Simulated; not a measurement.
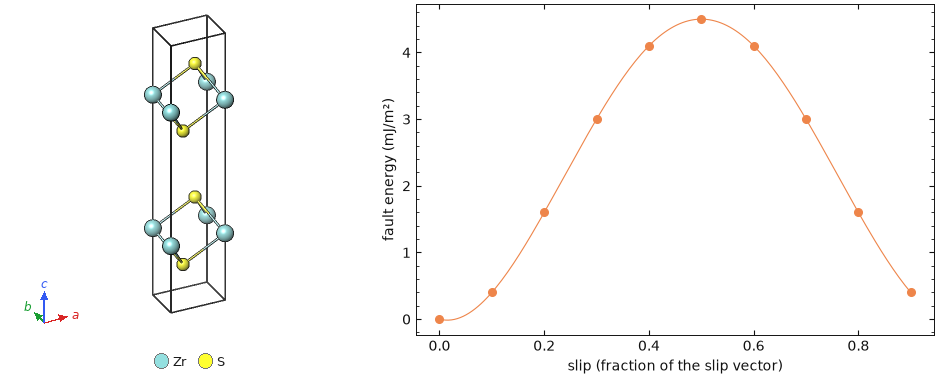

The figure shows the fault energy against slip for ZrS₂, space group P-3m1 (No. 164). The cell is drawn beside the plot.

Starting cell:
```yaml
crystal:
  lattice:
    - [-1.84269, -3.19163, 0.00000]
    - [1.84269, -3.19163, 0.00000]
    - [0.00000, 0.00000, 13.51895]
  atoms:
    - { symbol: Zr, position: [0.00000, 0.00000, 0.75000] }
    - { symbol: Zr, position: [0.00000, 0.00000, 0.25000] }
    - { symbol: S, position: [0.66667, 0.66667, 0.85713] }
    - { symbol: S, position: [0.66667, 0.66667, 0.35713] }
    - { symbol: S, position: [0.33333, 0.33333, 0.14287] }
    - { symbol: S, position: [0.33333, 0.33333, 0.64287] }
```

Method: rigid slide of a crystal across a plane by tilting cell vector c, one fault a cell, unrelaxed, by plane-wave density functional theory with PAW datasets, free energies less that of the undisturbed cell; scalar-relativistic. Level: PBE, no spin polarisation.

- wave cutoff: 420 eV
- k mesh: 8×8×2
- occupations: Gaussian
- smearing width: 0.05 eV
- k shift: (0, 0, 0) (mesh steps)
- start: relaxed
- height of the cut: 0 (fraction of cell vector c)
- slip vector: (1, 0) (multiples of cell vectors a and b)

The points at slip 0.6, 0.7, 0.8 and 0.9 follow from computed ones by symmetry.

From this curve and the settings, what does the calculation give for the shear traction and gap on the k mesh at the same points?

The shear traction goes from 0.00 GPa at slip 0.0 to −0.02 GPa at 0.9, not monotonically, with a high of 0.04 GPa at 0.2 and a low of −0.04 GPa at 0.7. The gap on the k mesh stays open and runs from 1.135 eV at slip 0.0 to 1.129 eV at 0.9, with its least value, 1.104 eV, at 0.5.

```tsv
slip (fraction of the slip vector)	shear traction (GPa)	gap on the k mesh (eV)
0.0	0.00	1.135
0.1	0.02	1.129
0.2	0.04	1.121
0.3	0.04	1.113
0.4	0.02	1.107
0.5	0.00	1.104
0.6	-0.02	1.107
0.7	-0.04	1.113
0.8	-0.04	1.121
0.9	-0.02	1.129
```

Cost: 6 of the runs behind this (PBE single point; inputs of 6 atoms) took 2.5 to 7.8 s of wall time each (median 7.7 s), on 2 threads of Intel Xeon Platinum 8124M (Skylake/Cascade Lake). Launch command: `dft run input.yaml --threads 2 --pin off --max-ram 5120MiB --backend cpu --events-out ev --progress --plain --runs-dir out`. The hosts were shared with other jobs. The program was a development build.
